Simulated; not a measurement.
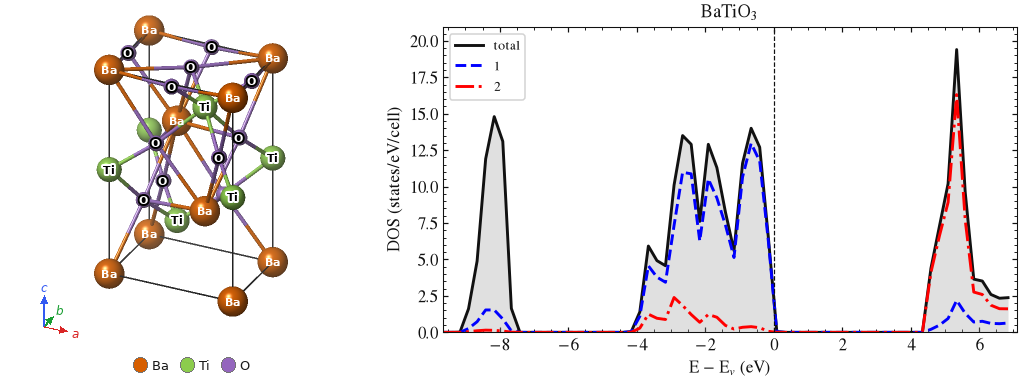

Density of states, beside the structure. Energies are counted from the top of the valence band. The partial curves are projected on Löwdin-orthogonalised atomic shells.

Calculation on BaTiO$_{3}$, space group R3m, 10 atoms in the cell.

Level of theory: DFT with r2SCAN, PAW plane waves, Ueff = 5.4 eV on Ti d; Ueff = 6.68 eV on O p, no spin polarisation, 5×6×5 k mesh.

Q: Assign each number in the legend. The candidates: O, Ti.

A: 1 is O; 2 is Ti.

Q: Is there a gap at the Fermi level, and how wide?

A: There is a gap; over the k points computed it is 4.48 eV.

The atoms aren't at rest in this cell (largest force 1.4 eV/Å), so the relaxed material can differ.

Time and hardware: the run behind this (10 atoms in its input) needed 2.1 min of wall time on one thread (processor not recorded). The program was a development build.
